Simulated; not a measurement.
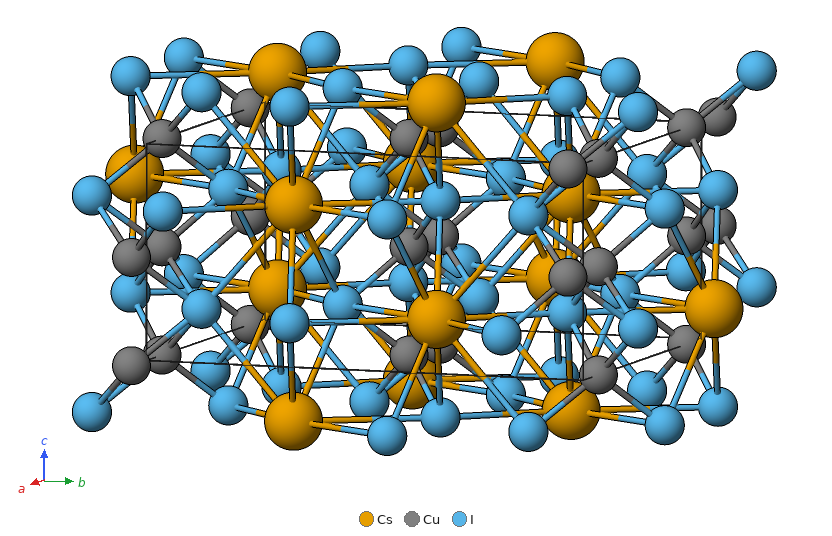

The structure above is drawn in ball-and-stick style and viewed slightly off an axis. Lines trace the edges of the conventional unit cell. The first bonded neighbours in the surrounding cells are also shown.

CsCu2I3, space group Cmcm (No. 63), a = 10.112 Å, b = 13.438 Å, c = 6.320 Å, α = 90.00°, β = 90.00°, γ = 90.00°. Starting structure: a structure as deposited in the Crystallography Open Database. Earlier steps of the study may have refined or changed the cell and positions. The program was used for an electronic-structure calculation on it.

This one geometry was computed with an electronic-structure code (DFT, plane waves, PAW) at five levels of theory: r2SCAN, PBE0, PBE, HSE06 and LDA. It was relaxed beforehand with r2SCAN.

Which level gives the highest pressure at this volume, and what does that say about its equilibrium volume?

Highest: PBE0 (0.7 GPa), PBE (0.8 GPa) and HSE06 (0.8 GPa), which points to the largest equilibrium volume. Lowest, with the smallest volume: LDA (-2.6 GPa). Levels within 0.5 GPa of each other can't be told apart.

How does the band gap change with the level of theory?

LDA: a gap of 1.67 eV, direct; PBE: a gap of 1.88 eV, direct; r2SCAN: a gap of 2.36 eV, direct; HSE06: a gap of 3.22 eV, direct; PBE0: a gap of 3.91 eV, direct.

Collect the results in a table.

| level | cutoff (eV) | k-mesh of the run's cell | gap (eV) | pressure (GPa) |
| --- | --- | --- | --- | --- |
| r2SCAN | 500 | 4×4×4 | 2.36 | 0.0 |
| PBE0 | 420 | 2×2×2 | 3.91 | 0.7 |
| PBE | 420 | 4×4×4 | 1.88 | 0.8 |
| HSE06 | 420 | 2×2×2 | 3.22 | 0.8 |
| LDA | 420 | 4×4×4 | 1.67 | -2.6 |

Gaps are taken on the k-mesh, the band path or extra points of each run.

Wall times with 12 atoms in the input: LDA single point, 13 s; r2SCAN single point, 21 s; PBE band structure, 27 s; HSE06 single point, 2.8 min; PBE0 single point, 2.8 min. They ran on 4 threads of Intel Xeon 6975P-C (Granite Rapids). Launch command: `dft run input.yaml --threads 4 --pin off --max-ram 7372MiB --backend cpu --events-out ev --progress --plain --runs-dir out`. This isn't a like-for-like benchmark. The hosts were shared, and the program was a development build.
